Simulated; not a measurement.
**SnO: single-point calculation**

SnO (slab, 8 atoms in the cell), computed with DFT PBE+D3(BJ), scalar-relativistic, plane waves, PAW, PAW set soft_1, no spin polarisation.

The structure derives from a Materials Project entry.

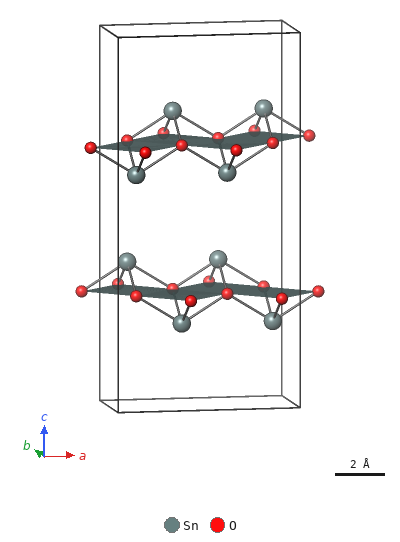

Fig. 1: The structure (polyhedral view of the 2 × 1 repeat of the cell, with the vacuum cut short, seen slightly off an axis; polyhedra are completed across the faces of the cell). An atom can appear more than once, as a periodic image.

Input file:
```yaml
crystal:
  lattice:
    - [3.8201630995, 0.0, 0.0]
    - [0.0, 3.8201630995, 0.0]
    - [0.0, 0.0, 22.2260821294]
  atoms:
    - { symbol: Sn, position: [0.75, 0.25, 0.2024648327] }
    - { symbol: O, position: [0.25, 0.25, 0.2556240231] }
    - { symbol: O, position: [0.75, 0.75, 0.2556240231] }
    - { symbol: Sn, position: [0.25, 0.75, 0.3087832136] }
    - { symbol: Sn, position: [0.25, 1.25, 0.482003126] }
    - { symbol: O, position: [-0.25, 1.25, 0.5351623164] }
    - { symbol: O, position: [0.25, 1.75, 0.5351623164] }
    - { symbol: Sn, position: [-0.25, 1.75, 0.5883215068] }
basis:
  ecutwfc: 420
kpoints:
  mp_grid: { grid: [7, 7, 1] }
hamiltonian:
  xc: pbe
  pseudopotentials: { kind: paw, paw: { folder: soft_1 } }
  dispersion: d3bj
scf:
  occupations: { method: gaussian, width: 0.05 }
output:
  forces: true
  eigenvalues: true
  write_density: true
  write_potential: true
  elf: true
  volumetric_format: npy
efield:
  axis: 3
  dipole_correction: true
  ramp_width: 0.04
```

Machine: 2 threads of Arm Neoverse N1, 98 GiB of memory available, shared host.

Launch command:
```bash
dft run input.yaml --threads 2 --pin off --max-ram 6144MiB --backend cpu --events-out ev --progress --plain --runs-dir out
```

Log:
```
Engine: dft, aarch64-unknown-linux-gnu
Pseudopotentials: kind: paw
Pseudopotential: Sn, paw, valence charge 14, recommended cutoff 420 eV (normal), [file]
Pseudopotential: O, paw, valence charge 6, recommended cutoff 420 eV (normal), [file]
Functional definition: PBE
  parameter kappa = 0.804
  parameter beta = 0.06672455060314922
  exchange = pbe_x(kappa = kappa, mu = beta*pi^2/3)
  correlation = pbe_c(beta = beta)
Crystal: 8 atoms, lattice volume = 324.360 Å³
Basis set: ecut = 420 eV, 6355 PW (Γ), exchange–correlation on 54×54×300 points (8 copies of the dense FFT grid, shifted against one another)
Bands: 48, of which v1, the nominal top of the filled ones, is band 40 counted from 1 (39 counted from 0)
Symmetry: 4 space group operations
k-points: 16 of 49
Non-local potential: Sn, projectors of the file, l = 0: 2, l = 1: 2, l = 2: 2, l = 3: 1
Non-local potential: O, projectors of the file, l = 0: 2, l = 1: 2, l = 2: 1
PAW form: soft (Blöchl's): semilocal exchange-correlation on the pseudo side does not see the compensation charge
PAW one-centre angular grid: Sn, 590 points (default); XC on 64 Gauss nodes
PAW one-centre angular grid: O, 110 points (default); XC on 64 Gauss nodes
Initial density: superposition of atomic densities (neutral atoms: chi_scale 0, normalization atom)
Initial wavefunctions: pseudopotential atomic-orbital guess
Functional: x = pbe(κ = 0.804, μ = 0.2195149727645171), c = pbe(β = 0.06672455060314922)
SCF iter   1: F=—  HF=-26376.233786 eV  |F-HF|=—  |Δ(HF+E_count)|=         —  Δρ=9.25e-2  dr2=3.29e1  ethr=3.10e-3  p=0.000 e·Å  D=2.56e-7 V/Å  ΔV_dip=-0.00 eV  dr2_dipole=1.02e-9  V_vac-E_F(+/−)=5.82/5.82 eV  ⟨swp⟩=6.9  Hψ=2960  notcnv=0
efield: sawtooth ramp at fractional position 0.8754 (placed from the atoms, in the widest stretch of the axis that holds none; the zero of the levels goes with the place), width 0.0400; the density the first Hamiltonian is built on has a dipole p = 0.000 e·Å; the dipole correction subtracts the counter field D = 2.56e-7 V/Å, which shifts the + side's vacuum level by -0.00 eV against the − side's; the planar-averaged density in the ramp window peaks in size at 2.8e-6 e/Å³
preconditioner: auto → Resta (q_TF=auto, 2.161 Å⁻¹)  ε∞=2.0  [insulator: Δε(μ)=3.083 eV  Ē_g=18.174 eV  σ=0.050 eV  W_gap=1.00  n_scr=50 (ndim 8)  ℏωp=18.4 eV  f_vac=0.460  D(μ)=0.00/eV (n_scr^D=0)  ε∞_Penn≈2.0  vacuum switching on, ρ_ref=2.4e-2 e/Å³]
SCF iter   2: F=—  HF=-26370.140699 eV  |F-HF|=—  |Δ(HF+E_count)|=    6.09e0  Δρ=6.50e-2  dr2=1.01e1  ethr=3.10e-3  p=-0.000 e·Å  D=-1.04e-5 V/Å  ΔV_dip=0.00 eV  dr2_dipole=1.57e-9  V_vac-E_F(+/−)=3.13/3.13 eV  ⟨swp⟩=4.8  Hψ=2047  notcnv=0  defer=48
SCF iter   3: F=—  HF=-26368.229775 eV  |F-HF|=—  |Δ(HF+E_count)|=    1.91e0  Δρ=1.42e-2  dr2=6.11e-1  ethr=3.10e-3  p=-0.000 e·Å  D=-6.94e-7 V/Å  ΔV_dip=0.00 eV  dr2_dipole=5.07e-10  V_vac-E_F(+/−)=4.23/4.23 eV  ⟨swp⟩=3.1  Hψ=1368  notcnv=0  defer=52
SCF iter   4: F=—  HF=-26368.178262 eV  |F-HF|=—  |Δ(HF+E_count)|=   5.15e-2  Δρ=5.60e-3  dr2=1.79e-1  ethr=7.64e-4  p=0.000 e·Å  D=3.72e-5 V/Å  ΔV_dip=-0.00 eV  dr2_dipole=2.80e-8  V_vac-E_F(+/−)=3.58/3.58 eV  ⟨swp⟩=2.8  Hψ=1153  notcnv=0  defer=54
SCF iter   5: F=—  HF=-26368.147109 eV  |F-HF|=—  |Δ(HF+E_count)|=   3.12e-2  Δρ=1.95e-3  dr2=2.05e-2  ethr=2.24e-4  p=-0.000 e·Å  D=-1.47e-5 V/Å  ΔV_dip=0.00 eV  dr2_dipole=1.60e-8  V_vac-E_F(+/−)=3.89/3.89 eV  ⟨swp⟩=2.9  Hψ=1015  notcnv=0  defer=54
SCF iter   6: F=—  HF=-26368.143404 eV  |F-HF|=—  |Δ(HF+E_count)|=   3.71e-3  Δρ=4.12e-4  dr2=1.72e-3  ethr=2.56e-5  p=0.000 e·Å  D=3.55e-5 V/Å  ΔV_dip=-0.00 eV  dr2_dipole=4.24e-8  V_vac-E_F(+/−)=3.88/3.88 eV  ⟨swp⟩=2.2  Hψ=1018  notcnv=0  defer=54
SCF iter   7: F=—  HF=-26368.143435 eV  |F-HF|=—  |Δ(HF+E_count)|=   3.16e-5  Δρ=3.64e-4  dr2=6.71e-4  ethr=2.15e-6  p=-0.000 e·Å  D=-3.36e-5 V/Å  ΔV_dip=0.00 eV  dr2_dipole=4.15e-8  V_vac-E_F(+/−)=3.95/3.95 eV  ⟨swp⟩=3.1  Hψ=1470  notcnv=0  defer=54
SCF iter   8: F=—  HF=-26368.143302 eV  |F-HF|=—  |Δ(HF+E_count)|=   1.33e-4  Δρ=1.34e-4  dr2=5.26e-5  ethr=8.38e-7  p=0.000 e·Å  D=5.21e-5 V/Å  ΔV_dip=-0.00 eV  dr2_dipole=8.83e-8  V_vac-E_F(+/−)=3.93/3.93 eV  ⟨swp⟩=2.0  Hψ=956  notcnv=0  defer=54
SCF iter   9: F=—  HF=-26368.143118 eV  |F-HF|=—  |Δ(HF+E_count)|=   1.85e-4  Δρ=6.18e-5  dr2=1.79e-5  ethr=6.58e-8  p=0.000 e·Å  D=1.81e-6 V/Å  ΔV_dip=-0.00 eV  dr2_dipole=9.28e-11  V_vac-E_F(+/−)=3.93/3.93 eV  ⟨swp⟩=2.1  Hψ=1069  notcnv=0  defer=54
SCF iter  10: F=—  HF=-26368.143115 eV  |F-HF|=—  |Δ(HF+E_count)|=   2.58e-6  Δρ=1.42e-5  dr2=9.08e-7  ethr=2.23e-8  p=-0.000 e·Å  D=-3.91e-6 V/Å  ΔV_dip=0.00 eV  dr2_dipole=4.35e-10  V_vac-E_F(+/−)=3.93/3.93 eV  ⟨swp⟩=2.0  Hψ=936  notcnv=0  defer=54
SCF iter  11: F=-26368.143115 eV  HF=-26368.143115 eV  |F-HF|=1.04e-8  |Δ(HF+E_count)|=   3.80e-8  Δρ=2.10e-6  dr2=1.63e-8  ethr=1.25e-10  p=0.000 e·Å  D=8.43e-6 V/Å  ΔV_dip=-0.00 eV  dr2_dipole=1.99e-9  V_vac-E_F(+/−)=3.93/3.93 eV  ⟨swp⟩=19.2  Hψ=7562  notcnv=0
SCF 1 converged in 11 iterations: F = -26368.143115 eV  dr2 = 1.63e-8
  greatest PAW one-centre occupation: 0.993 electrons in one spin orbital (limit 2), on the Sn atom at site 3 (counted from 0), in its partial waves of l = 2
```

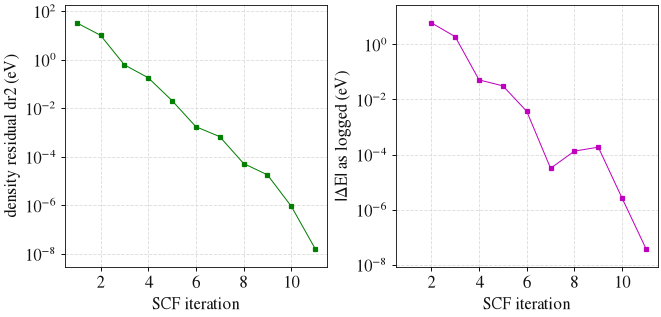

Fig. 2: Convergence of the self-consistent field: density residual dr2 and size of the energy change against the SCF iteration. The residual falls at every step.

```
WARN: The output density's exchange-correlation potential varies sharply where the density is thin. Do not read a vacuum level from v_tot or v_xc, or from such a field of the output density. On a cell that repeats whose density bears no net charge and no dipole along the vacuum's axis use v_es (v_loc + v_h of the components); under efield.dipole_correction with no amplitude use v_es + v_field, which holds any external_charges[].barrier, or the levels of the report's work_function block, which leave it out; under a non-zero efield.amplitude the vacuum is tilted and has no level; on a cell that repeats and bears such a dipole with no correction it is tilted too, and efield.dipole_correction with no amplitude gives each side of its ramp a level where efield: is served; in a cell that repeats whose density bears a net charge (total_charge, or a fill off its count) it is curved and has none; of a slab under crystal.periodic whose density bears no net charge use v_es, which has a level on each side, short of where the two are joined; of another it falls or rises all the way out and has none; of a slab beside external_charges read slab_vacuum_level instead, which it has where they leave it neutral. The grid or the basis barely resolves most such structure, and the values can differ between equally converged runs; as a rule a tighter scf.convergence.dr2_threshold does not remove it. Where the density itself ripples (under the LDA too) a higher basis.ecutwfc lessens it. The files hold the spikes' plane waves up to the density's cutoff. Files: v_tot_of_output_density and the like, and their columns of v_z.tsv (output.write_potential); v_xc_of_output_density and the like, and their columns of v_comp_z.tsv (output.write_potential_components). Measured: with its Gaussian average of σ = 0.25 Å subtracted twice, the exchange-correlation potential is over 0.1 eV at 18 of the grid points where the equally averaged density (valence and model cores) is under 1e-3 e/Å³, and 0.153 eV at the most among them, at an averaged density of 9.3e-8 e/Å³. The input density's (outcome.potential() and, of a run that writes arrays, v_tot and v_xc) is over 0.1 eV, so measured, at 16 points of its own thin density, 0.194 eV at the most. See output.write_potential in the manual, Limitations
SCF converged after 11 iterations
Free energy (F): -26368.143115 eV
Harris-Foulkes:  -26368.143115 eV  (|F-HF|=1.04e-8)
Internal energy: -26368.143115 eV  (E = F + TS)
E sigma→0 (E₀):  -26368.143115 eV
Fermi energy:    2.227567 eV
Dipole field:    D = -0.000039 V/Å  (p = -0.000069 e·Å, saw-weighted, corrected)
Work function:   Φ+ = 3.9330 eV   Φ− = 3.9321 eV
Levels:          The Fermi level and band energies are counted from a zero that moves with the ramp; work functions are not
--- Per-component energies (eV) ---
  E_band       = -990.618860
  E_kinetic    = 1341.938396
  E_local      = -43094.211684  (includes V_loc(G=0)·N_el)
  E_nonlocal   = 790.025091
  E_hartree    = 21059.184517
  E_xc         = -788.183945
  E_vxc        = -683.546051  (∫ρ·V_xc dr)
  E_paw        = -18126.178219  (= ΣΔE_a)
  E_vpaw       = -1463.203116  (= ΣTr[D̂ρ^β])
  E_aug_tail   = 0.004186  (compensation charges beyond the density's cutoff)
  E_efield     = 0.000000  (sawtooth field / dipole correction)
  E_vefield    = 0.000000  (∫n·V_field dr)
  E_ewald      = 12450.548208
  E_disp       = -1.269665  (pairwise vdW)
  E_smearing   = -0.000000  (= −TS)
  E_closure    = 0.000000  (closes the sum)
  Σ components = -26368.143115   (vs F -26368.143115, Δ=0.00e0)
--- Forces (eV/Å), atoms counted from 1 ---
  atom   1  Sn     0.00000000     0.00000000     0.02075647
  atom   2  O      0.00000000     0.00000000     0.00796200
  atom   3  O      0.00000000     0.00000000     0.01127512
  atom   4  Sn     0.00000000     0.00000000     0.00479130
  atom   5  Sn     0.00000000     0.00000000    -0.00491322
  atom   6  O      0.00000000     0.00000000    -0.01118711
  atom   7  O      0.00000000     0.00000000    -0.00787331
  atom   8  Sn     0.00000000     0.00000000    -0.02079821
  max |Σ_I F_I| component: 1.31e-5 eV/Å
--- Band table (eV; the first three rows and the last of 16) ---
  k-point 0: bands = ["-19.8181", "-19.8179", "-19.4589", "-19.4588", "-19.4166", "-19.4162", "-19.4157", "-19.4143", "-19.4058", "-19.4056", "-19.3734", "-19.3732", "-19.3703", "-19.3687", "-19.3413", "-19.3397", "-19.3350", "-19.3346", "-19.3341", "-19.3325", "-17.8826", "-17.8814", "-15.3835", "-15.3832", "-6.2224", "-6.0694", "-3.8834", "-3.8828", "-3.8785", "-3.8782", "-3.2406", "-2.7208", "-1.3029", "-1.3027", "-0.8959", "-0.8949", "-0.8934", "-0.8930", "0.3542", "1.0888", "3.6269", "3.9429", "3.9479", "5.1005", "5.9194", "6.1946", "6.2059", "6.3872"]
  k-point 1: bands = ["-19.8087", "-19.8085", "-19.4591", "-19.4588", "-19.4190", "-19.4184", "-19.4152", "-19.4143", "-19.4100", "-19.4098", "-19.3999", "-19.3989", "-19.3708", "-19.3706", "-19.3635", "-19.3625", "-19.3354", "-19.3347", "-19.3260", "-19.3258", "-17.7206", "-17.7194", "-15.4789", "-15.4787", "-6.1610", "-6.0277", "-3.8863", "-3.8728", "-3.7558", "-3.7518", "-3.4068", "-3.0699", "-1.5448", "-1.5101", "-1.0717", "-1.0703", "-0.9597", "-0.7686", "0.4217", "1.1044", "4.1114", "4.3460", "4.3556", "5.1609", "5.7157", "5.7420", "6.1820", "6.3886"]
  k-point 2: bands = ["-19.7827", "-19.7823", "-19.5507", "-19.5506", "-19.4245", "-19.4244", "-19.4191", "-19.4189", "-19.4145", "-19.4139", "-19.4116", "-19.4112", "-19.3637", "-19.3631", "-19.3462", "-19.3459", "-19.3379", "-19.3376", "-19.3222", "-19.3218", "-17.3099", "-17.3086", "-15.7660", "-15.7656", "-5.9636", "-5.8764", "-4.0521", "-3.9442", "-3.7287", "-3.6920", "-3.3911", "-3.3881", "-1.9390", "-1.9270", "-1.5457", "-1.5449", "-0.9031", "-0.4648", "0.5177", "0.9808", "4.2273", "4.6799", "4.7669", "4.8470", "5.3401", "5.7362", "6.3861", "6.5607"]
  k-point 15: bands = ["-19.7532", "-19.7530", "-19.7388", "-19.7387", "-19.4266", "-19.4263", "-19.4238", "-19.4236", "-19.3940", "-19.3938", "-19.3909", "-19.3908", "-19.3308", "-19.3301", "-19.3275", "-19.3274", "-19.3145", "-19.3142", "-19.3127", "-19.3124", "-16.3335", "-16.3330", "-16.2035", "-16.2033", "-6.6406", "-6.6349", "-6.5082", "-6.5024", "-3.2679", "-3.2289", "-3.0189", "-3.0187", "-0.5098", "-0.5090", "-0.2760", "-0.2758", "-0.2064", "0.0365", "0.1475", "0.2343", "3.6767", "3.8427", "4.0783", "4.0949", "5.6046", "5.8225", "5.9756", "6.0386"]
```

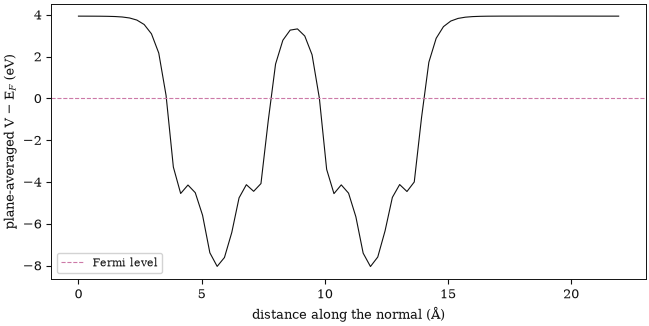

Fig. 3: Plane average of the electrostatic potential energy of an electron across the cell, from the Fermi level. The vacuum level lies 3.93 eV above the Fermi level.

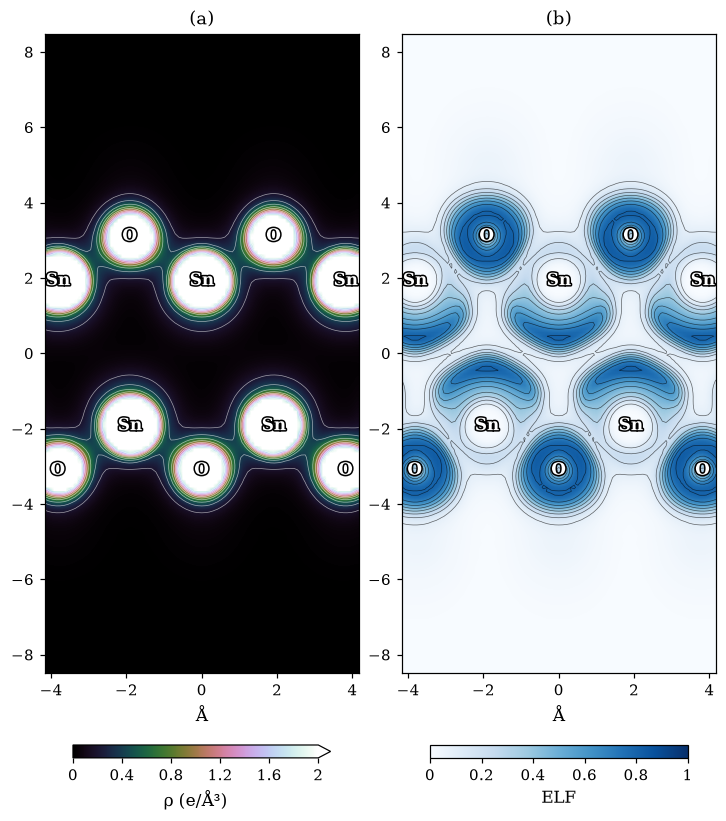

Fig. 4: (a) valence charge density (pseudo); (b) electron localisation function on the (100) plane of the calculation cell, a cut from vacuum to vacuum. The section cuts through O and Sn sites. Sn–O (2.25 Å): ρ is about 0.44 e/Å³ halfway; the ELF is about 0.20 at the midpoint. The density dies away to nearly zero in the vacuum. The plotted fields are those of the smooth pseudo-waves, so they aren't physical inside the PAW spheres.

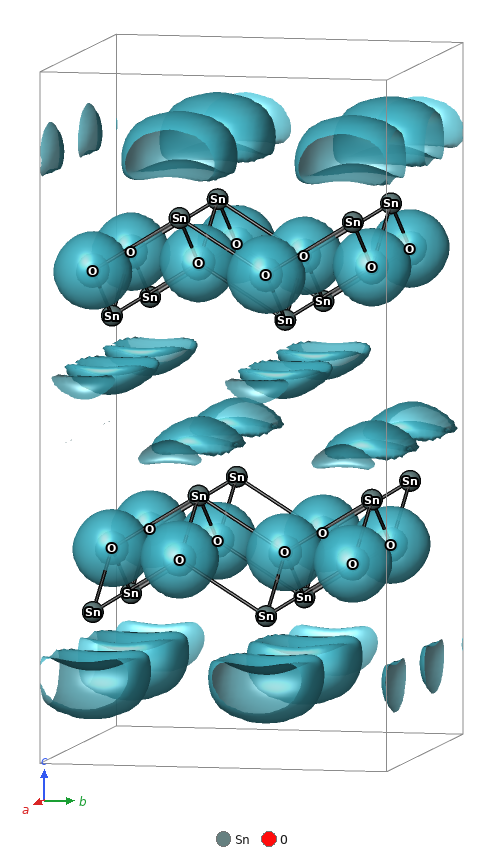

Fig. 5: Isosurface of the ELF at 0.7 (cyan), seen slightly off an axis. Only the valence region is drawn (cores and ρ < 0.01 e/Å³ removed). Sticks mark near contacts. Profiles from the grid: Sn–O (2.25 Å): the ELF is about 0.20 at the midpoint.

Summary:

```csv
quantity,value
outcome,converged
electrons treated,80
free energy,−26368.1431 eV
"vacuum level above the Fermi level, top face",3.93 eV
"vacuum level above the Fermi level, bottom face",3.93 eV
Fermi energy,2.228 eV
gap on the k-point mesh,2.19 eV
vacuum level above the Fermi level (upper face),3.93 eV
largest force (length of the vector),0.021 eV/Å
wall time,32 s (CPU time 63 s)
peak memory,0.57 GiB
```

Warnings of the run: the exchange-correlation potential is rough where the density is thin.
